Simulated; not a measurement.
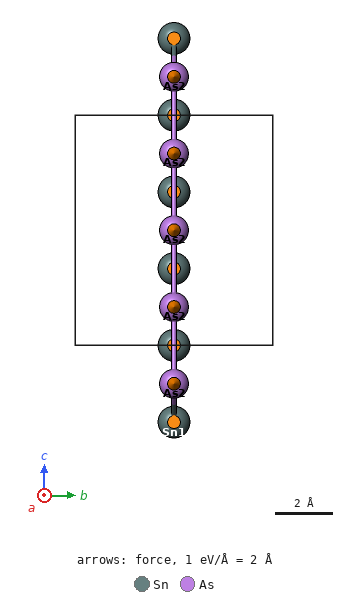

Starting geometry of a wire of composition SnAs with the computed forces as orange arrows. The picture is a ball-and-stick view of the 3 repeat of the cell, with the vacuum cut short, seen along the a axis.

Case: strip chain of atoms.

Theory: DFT PBEsol, scalar-relativistic, plane waves, PAW. (plane-wave cutoff 420 eV; k-point mesh 1 × 1 × 24; occupations gaussian; smearing width 0.05 eV; collinear spin; cell relaxed at fixed a, b, alpha, beta, gamma; force threshold 0.01 eV/Å; at most 45 steps)

> Is this structure relaxed? If not, where do the atoms go?

It isn't relaxed: the largest force vector, on Sn atoms, is 0.51 eV/Å. Measured relative to the changing cell, the final displacements run against the starting forces (cosine between the two patterns −1.00). Over 8 accepted moves (10 points after the start) the energy falls by 0.216 eV per cell of the calculation. The largest force component goes from 0.51 to under 0.0001 eV/Å. At 2 points the geometry stayed and the basis and grid were re-selected for the new cell (energy shift of 2.1 meV per cell of the calculation at most each time). The largest moves relative to the layer's centre, 0.068 Å, are those of Sn1 and As2. Largest moves by element: Sn 0.068 Å, As 0.068 Å. Along the periodic axis the drawn cell goes c 8.175 → 9.107 Å (+11.4 %). Among the contacts that change: Sn1–Sn1 2.725 → 3.036 Å, As2–As2 2.725 → 3.036 Å, Sn1–As2 2.685 → 2.654 Å. Bond angles that change, for instance: Sn1–As2–Sn1 61.0° → 69.8°, As2–Sn1–As2 61.0° → 69.8°, Sn1–Sn1–As2 59.5° → 55.1°. The program noted that the starting moments weren't kept. The run may lie on a higher electronic state than the lowest, so the end point isn't shown to be the ground-state structure.

Limits of the set-up: the k-point mesh is coarse for a cell with partly filled bands.

The PBEsol cell relaxation behind this (2 atoms in its input) took 2.1 min on 2 threads of Arm Neoverse V2, with a peak memory of 0.59 GiB. The command was `dft run input.yaml --threads 2 --pin off --max-ram 5120MiB --backend cpu --events-out ev --progress --plain --runs-dir out`. The host was shared, and the program was a development build.
